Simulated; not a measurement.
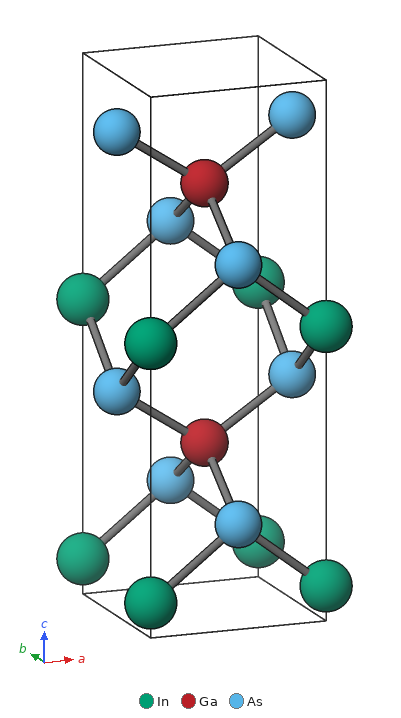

We look at a ball-and-stick model of the crystal slightly off an axis. The frame is the conventional unit cell; atoms at its boundary are shown with their periodic copies.

Pairs joined by sticks: As–Ga up to 3.13 Å, As–In up to 3.30 Å (cut-off distances).

**What composition does the cell have?**

InGaAs2. The cell holds 2 In, 2 Ga, 4 As, counting shared atoms by their share.

**What lattice type does the structure have?**

Primitive orthorhombic.

**Space group?**

Pmm2 (No. 25).

**What are the neighbours of Ga?**

Four As in a tetrahedral arrangement.

**Describe the connectivity.**

The bonds build a three-dimensional framework.

Starting structure: a structure listed in the Materials Project. The crystal was then opened or pressed together across a cut. It was the input of a calculation with the program.

At this level of theory the run's own cell isn't at rest (forces up to 1.9 eV/Å), so its distances can differ from those at equilibrium, the more so the softer the solid.

Time and hardware: the r2SCAN single point behind this (8 atoms in its input) took 39 s (wall time) on 2 threads of Intel Xeon Platinum 8488C (Sapphire Rapids), with a peak memory of 1.3 GiB. The host was shared, and the program was a development build.
